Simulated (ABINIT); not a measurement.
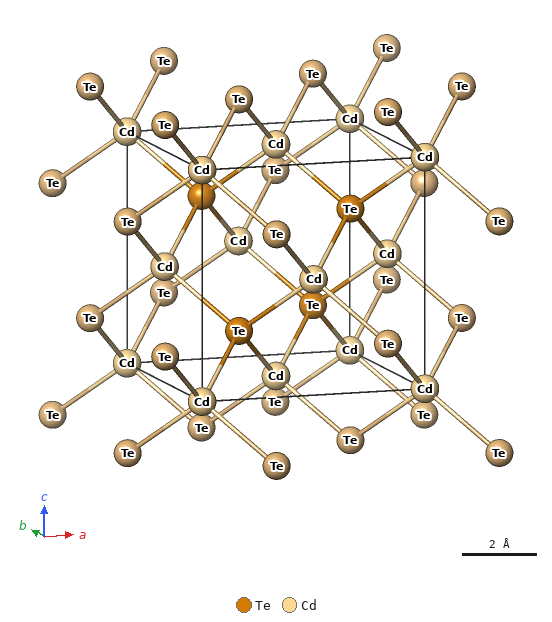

Fig. 1: The starting structure (ball-and-stick view of the cell 4 times as large as that of the calculation, set on its symmetry axes, seen slightly off an axis; neighbours outside the cell are drawn fainter). An atom can appear more than once, as a periodic image.

# CdTe: geometry relaxation (part 1 of 3)

CdTe (2 atoms in the cell), computed with Kohn-Sham DFT of a periodic cell, PBE, JTH PAW PBE v2.0, no spin polarisation (ABINIT 10.8.3).

The structure derives from an entry of the Crystallography Open Database.

The program's output
```
.Version 10.8.3 of ABINIT
 Symmetries : space group F-4 3 m (#216); Bravais cF (face-center cubic)
================================================================================
 Values of the parameters that define the memory need of the present run
     intxc =       0    ionmov =       2      iscf =      17    lmnmax =      18
     lnmax =       6     mgfft =      40  mpssoang =       3    mqgrid =    3001
     natom =       2  nloc_mem =       2    nspden =       1   nspinor =       1
    nsppol =       1      nsym =      24    n1xccc =       1    ntypat =       2
    occopt =       3   xclevel =       2
       mpw =        2770          nfft =       64000          nkpt =          20
 PAW method is used; the additional fine FFT grid is defined by:
   mgfftf=        60    nfftf =    216000
================================================================================
================================================================================

--------------------------------------------------------------------------------
------------- Echo of variables that govern the present computation ------------
--------------------------------------------------------------------------------
 -outvars: echo values of preprocessed input variables --------
            acell      1.8897261259E+00  1.8897261259E+00  1.8897261259E+00 Bohr
              amu      1.27600000E+02  1.12411000E+02
          chkprim           0
      chksymtnons           0
          dilatmx      1.08000000E+00
             ecut      2.20000000E+01 Hartree
           ecutsm      5.00000000E-01 Hartree
           ionmov           2
              ixc          11
         kptrlatt        7    0    0      0    7    0      0    0    7
          kptrlen      5.99570062E+01
            natom           2
            nband          13
            ngfft          40      40      40
          ngfftdg          60      60      60
             nkpt          20
            nstep         100
             nsym          24
            ntime          60
           ntypat           2
           occopt           3
          optcell           2
        pawecutdg      4.40000000E+01 Hartree
         pawxcdev           0
           prtden           0
        prtebands           0
           prteig           0
            prtwf           0
            rprim      0.0000000000E+00  3.2050000000E+00  3.2050000000E+00
                       3.2050000000E+00  0.0000000000E+00  3.2050000000E+00
                       3.2050000000E+00  3.2050000000E+00  0.0000000000E+00
          spgroup         216
        strtarget     -1.01967900E-03 -1.01967900E-03 -1.01967900E-03
                       0.00000000E+00  0.00000000E+00  0.00000000E+00
           tolmxf      5.00000000E-04
           tolsym      1.00000000E-06
           tolvrs      1.00000000E-09
           tsmear      1.83747000E-03 Hartree
            typat      1  2
           useylm           1
           xangst      4.8075000000E+00  4.8075000000E+00  4.8075000000E+00
                       0.0000000000E+00  0.0000000000E+00  0.0000000000E+00
            xcart      9.0848583503E+00  9.0848583503E+00  9.0848583503E+00
                       0.0000000000E+00  0.0000000000E+00  0.0000000000E+00
             xred      7.5000000000E-01  7.5000000000E-01  7.5000000000E-01
                       0.0000000000E+00  0.0000000000E+00  0.0000000000E+00
            znucl       52.00000   48.00000

================================================================================

 chkinp: Checking input parameters for consistency.

================================================================================
== DATASET  1 ==================================================================

--- !DatasetInfo
iteration_state: {dtset: 1, }
dimensions: {natom: 2, nkpt: 20, mband: 13, nsppol: 1, nspinor: 1, nspden: 1, mpw: 2770, }
cutoff_energies: {ecut:  22.0, pawecutdg:  44.0, }
electrons: {nelect:   1.80000000E+01, charge:   0.00000000E+00, occopt:   3.00000000E+00, tsmear:   1.83747000E-03, }
meta: {optdriver: 0, ionmov: 2, optcell: 2, iscf: 17, paral_kgb: 0, }
...

 Exchange-correlation functional for the present dataset will be:
  GGA: Perdew-Burke-Ernzerhof functional - ixc=11
  J.P.Perdew, K.Burke, M.Ernzerhof, PRL 77, 3865 (1996)

 Real(R)+Recip(G) space primitive vectors, cartesian coordinates (Bohr,Bohr^-1):
 R(1)=  0.0000000  6.0565722  6.0565722  G(1)= -0.0825549  0.0825549  0.0825549
 R(2)=  6.0565722  0.0000000  6.0565722  G(2)=  0.0825549 -0.0825549  0.0825549
 R(3)=  6.0565722  6.0565722  0.0000000  G(3)=  0.0825549  0.0825549 -0.0825549
 Unit cell volume ucvol=  4.4433518E+02 bohr^3
 Angles (23,13,12)=  6.00000000E+01  6.00000000E+01  6.00000000E+01 degrees

 Coarse grid specifications (used for wave-functions):

 getcut: wavevector=  0.0000  0.0000  0.0000  ngfft=  40  40  40
         ecut(hartree)=     25.661   => boxcut(ratio)=   2.04794

 Fine grid specifications (used for densities):

 getcut: wavevector=  0.0000  0.0000  0.0000  ngfft=  60  60  60
         ecut(hartree)=     51.322   => boxcut(ratio)=   2.17217

--- Pseudopotential description ------------------------------------------------
- pspini: atom type   1  psp file is ./Te.GGA_PBE-JTH.xml
 Pseudopotential format is: paw10
 basis_size (lnmax)=  4 (lmn_size=  8), orbitals=   0   0   1   1
 Spheres core radius: rc_sph= 2.31107438
 Shapefunction is SIN type: shapef(r)=[sin(pi*r/rshp)/(pi*r/rshp)]**2
 Radius for shape functions =  2.10488624
 Compensation charge density is not taken into account in XC energy/potential

- pspini: atom type   2  psp file is ./Cd.GGA_PBE-JTH.xml
 Pseudopotential format is: paw10
 basis_size (lnmax)=  6 (lmn_size= 18), orbitals=   0   0   1   1   2   2
 Spheres core radius: rc_sph= 2.50233826
 Shapefunction is BESSEL type: shapef(r,l)=aa(1,l)*jl(q(1,l)*r)+aa(2,l)*jl(q(2,l)*r)
 Radius for shape functions =  2.31074885
 Compensation charge density is not taken into account in XC energy/potential

   2.44797133E+03                                ecore*ucvol(ha*bohr**3)
--------------------------------------------------------------------------------

================================================================================

=== [ionmov= 2] Broyden-Fletcher-Goldfarb-Shanno method (forces)
================================================================================

--- Iteration: ( 1/60) Internal Cycle: (1/1)
--------------------------------------------------------------------------------

---SELF-CONSISTENT-FIELD CONVERGENCE--------------------------------------------

--- !BeginCycle
iteration_state: {dtset: 1, itime: 1, icycle: 1, }
solver: {iscf: 17, nstep: 100, nline: 4, wfoptalg: 10, }
tolerances: {tolvrs: 1.00E-09, }
...

     iter   Etot(hartree)      deltaE(h)  residm     nres2
 ETOT  1  -55.825626792061    -5.583E+01 1.378E-01 4.491E+00
 ETOT  2  -55.903253090769    -7.763E-02 4.792E-02 9.590E-01
 ETOT  3  -55.901734621620     1.518E-03 2.088E-01 9.545E-02
 ETOT  4  -55.946532996111    -4.480E-02 1.141E-01 8.738E+03
 ETOT  5  -55.964320395685    -1.779E-02 1.022E-01 1.510E+04
 ETOT  6  -55.963298218079     1.022E-03 1.626E-02 1.791E+04
 ETOT  7  -55.939362903694     2.394E-02 5.189E-03 1.231E+04
 ETOT  8  -55.957120238972    -1.776E-02 2.212E-03 1.767E+04
 ETOT  9  -55.952189426073     4.931E-03 4.642E-03 1.695E+04
 ETOT 10  -55.956933780379    -4.744E-03 2.071E-02 1.764E+04
 ETOT 11  -55.977765125431    -2.083E-02 7.057E-02 1.821E+04
 ETOT 12  -55.978852791013    -1.088E-03 2.922E-02 1.821E+04
 ETOT 13  -56.121659937933    -1.428E-01 2.669E-02 1.843E+04
 ETOT 14  -56.044487971057     7.717E-02 6.968E-03 1.824E+04
 ETOT 15  -56.488349726609    -4.439E-01 8.513E-03 1.832E+04
 ETOT 16  -56.398830353020     8.952E-02 6.049E-04 1.840E+04
 ETOT 17  -56.462289358130    -6.346E-02 4.216E-04 1.821E+04
 ETOT 18  -56.634780692588    -1.725E-01 1.397E-04 1.849E+04
 ETOT 19  -57.766831529512    -1.132E+00 2.924E+00 3.180E+03
 ETOT 20  -57.439288188369     3.275E-01 8.712E-01 2.428E+03
 ETOT 21  -57.410943342464     2.834E-02 3.243E-01 2.382E+03
 ETOT 22  -57.252351544540     1.586E-01 5.948E-02 1.777E+03
 ETOT 23  -56.255920058625     9.964E-01 1.550E-01 4.541E+02
 ETOT 24  -56.270001296961    -1.408E-02 7.773E-03 4.817E+02
 ETOT 25  -56.153539268894     1.165E-01 8.996E-04 3.420E+02
 ETOT 26  -56.097721466508     5.582E-02 6.096E-03 2.789E+02
 ETOT 27  -55.903126901276     1.946E-01 3.305E-03 2.511E-01
 ETOT 28  -55.903955606591    -8.287E-04 5.210E-04 3.954E-02
 ETOT 29  -55.903930798140     2.481E-05 3.191E-04 3.687E-03
 ETOT 30  -55.903930782829     1.531E-08 5.768E-04 1.905E-03
 ETOT 31  -55.903927087372     3.695E-06 6.890E-04 1.215E-04
 ETOT 32  -55.903927268495    -1.811E-07 9.612E-04 6.074E-06
 ETOT 33  -55.903927500107    -2.316E-07 8.200E-04 1.404E-06
 ETOT 34  -55.903927563644    -6.354E-08 8.717E-04 4.301E-07
 ETOT 35  -55.903927591432    -2.779E-08 5.302E-04 4.982E-08
 ETOT 36  -55.903927598733    -7.301E-09 4.714E-04 2.480E-08
 ETOT 37  -55.903927601282    -2.549E-09 2.343E-04 2.040E-09
 ETOT 38  -55.903927602089    -8.071E-10 1.935E-04 7.113E-10

 At SCF step   38       nres2   =  7.11E-10 < tolvrs=  1.00E-09 =>converged.

 Cartesian components of stress tensor (hartree/bohr^3)
  sigma(1 1)= -1.48234735E-04  sigma(3 2)=  0.00000000E+00
  sigma(2 2)= -1.48234735E-04  sigma(3 1)=  0.00000000E+00
  sigma(3 3)= -1.48234735E-04  sigma(2 1)=  0.00000000E+00

--- !ResultsGS
iteration_state: {dtset: 1, itime: 1, icycle: 1, }
comment   : Summary of ground state results
lattice_vectors:
- [  0.0000000,   6.0565722,   6.0565722, ]
- [  6.0565722,   0.0000000,   6.0565722, ]
- [  6.0565722,   6.0565722,   0.0000000, ]
lattice_lengths: [   8.56529,    8.56529,    8.56529, ]
lattice_angles: [ 60.000,  60.000,  60.000, ] # degrees, (23, 13, 12)
lattice_volume:   4.4433518E+02
convergence: {deltae: -8.071E-10, res2:  7.113E-10, residm:  1.935E-04, diffor: null, }
etotal    :  -5.59039276E+01
entropy   :   0.00000000E+00
fermie    :  -7.63289788E-02
cartesian_stress_tensor: # hartree/bohr^3
- [ -1.48234735E-04,   0.00000000E+00,   0.00000000E+00, ]
- [  0.00000000E+00,  -1.48234735E-04,   0.00000000E+00, ]
- [  0.00000000E+00,   0.00000000E+00,  -1.48234735E-04, ]
pressure_GPa:   4.3612E+00
xred      :
- [  7.5000E-01,   7.5000E-01,   7.5000E-01, Te]
- [  0.0000E+00,   0.0000E+00,   0.0000E+00, Cd]
cartesian_forces: # hartree/bohr
- [  2.77863980E-30,   2.77863980E-30,  -8.33591939E-30, ]
- [ -2.77863980E-30,  -2.77863980E-30,   8.33591939E-30, ]
force_length_stats: {min:   9.21570564E-30, max:   9.21570564E-30, mean:   9.21570564E-30, }
...

 Integrated electronic density in atomic spheres:
 ------------------------------------------------
 Atom  Sphere_radius  Integrated_density
    1        2.31107          3.18300631
    2        2.50234         10.49666706

---OUTPUT-----------------------------------------------------------------------

 Cartesian coordinates (xcart) [bohr]
  9.08485835030166E+00  9.08485835030166E+00  9.08485835030166E+00
  0.00000000000000E+00  0.00000000000000E+00  0.00000000000000E+00
 Reduced coordinates (xred)
  7.50000000000000E-01  7.50000000000000E-01  7.50000000000000E-01
  0.00000000000000E+00  0.00000000000000E+00  0.00000000000000E+00
 Cartesian forces (fcart) [Ha/bohr]; max,rms= 8.33592E-30 5.32069E-30 (free atoms)
  2.77863979753016E-30  2.77863979753016E-30 -8.33591939259047E-30
 -2.77863979753016E-30 -2.77863979753016E-30  8.33591939259047E-30
 Gradient of E wrt nuclear positions in reduced coordinates (gred)
  3.36580652894298E-29  3.36580652894298E-29 -3.36580652894298E-29
 -3.36580652894298E-29 -3.36580652894298E-29  3.36580652894298E-29
 Scale of Primitive Cell (acell) [bohr]
  1.88972612590778E+00  1.88972612590778E+00  1.88972612590778E+00
 Real space primitive translations (rprimd) [bohr]
  0.00000000000000E+00  6.05657223353444E+00  6.05657223353444E+00
  6.05657223353444E+00  0.00000000000000E+00  6.05657223353444E+00
  6.05657223353444E+00  6.05657223353444E+00  0.00000000000000E+00
 Unitary Cell Volume (ucvol) [Bohr^3]=  4.44335179586839E+02
 Angles (23,13,12)= [degrees]
  6.00000000000000E+01  6.00000000000000E+01  6.00000000000000E+01
 Lengths [Bohr]
  8.56528659415672E+00  8.56528659415672E+00  8.56528659415672E+00
 Stress tensor in cartesian coordinates (strten) [Ha/bohr^3]
 -1.48234734547505E-04  0.00000000000000E+00  0.00000000000000E+00
  0.00000000000000E+00 -1.48234734547507E-04  0.00000000000000E+00
  0.00000000000000E+00  0.00000000000000E+00 -1.48234734547505E-04
 Total energy (etotal) [Ha]= -5.59039276020893E+01

--- Iteration: ( 2/60) Internal Cycle: (1/1)
--------------------------------------------------------------------------------

---SELF-CONSISTENT-FIELD CONVERGENCE--------------------------------------------

--- !BeginCycle
iteration_state: {dtset: 1, itime: 2, icycle: 1, }
solver: {iscf: 17, nstep: 100, nline: 4, wfoptalg: 10, }
tolerances: {tolvrs: 1.00E-09, }
...
```

The PBE cell relaxation behind this (2 atoms in its input) took 3.6 min (wall time) on one thread of Arm Neoverse V1. The command was `abinit run.abi > log 2>&1`. The host was shared, so the time is rough.
